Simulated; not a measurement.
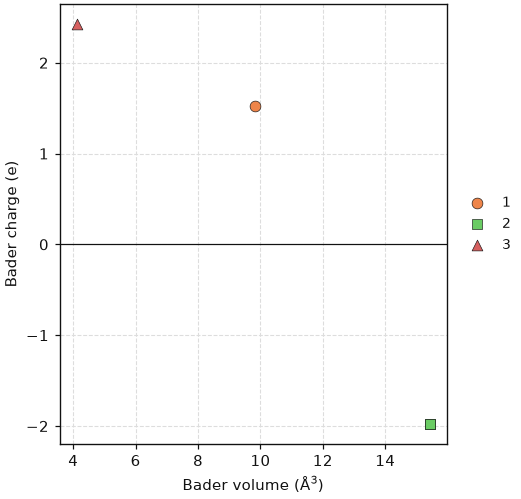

Bader charges of the atoms (positive: electrons lost), against the volumes of their basins.

Structure: AlGaN₂, space group P-4m2, 4 atoms in the cell; a = 3.17 Å, b = 3.17 Å, c = 4.46 Å, α = 90.00°, β = 90.00°, γ = 90.00°.

Computed with an electronic-structure code: DFT PBE, scalar-relativistic, plane waves, PAW, no spin polarisation, 8×8×6 k mesh, Gaussian smearing of 0.02 eV.

### Which number is which element?

1 is Ga; 2 is N; 3 is Al. The Bader charges are Al +2.42 e, Ga +1.53 e and N −1.97 e.

Cost: the PBE single point behind this (4 atoms in its input) took 50 s of wall time on one thread of Arm Neoverse V2. The host was shared, and the program was a development build.
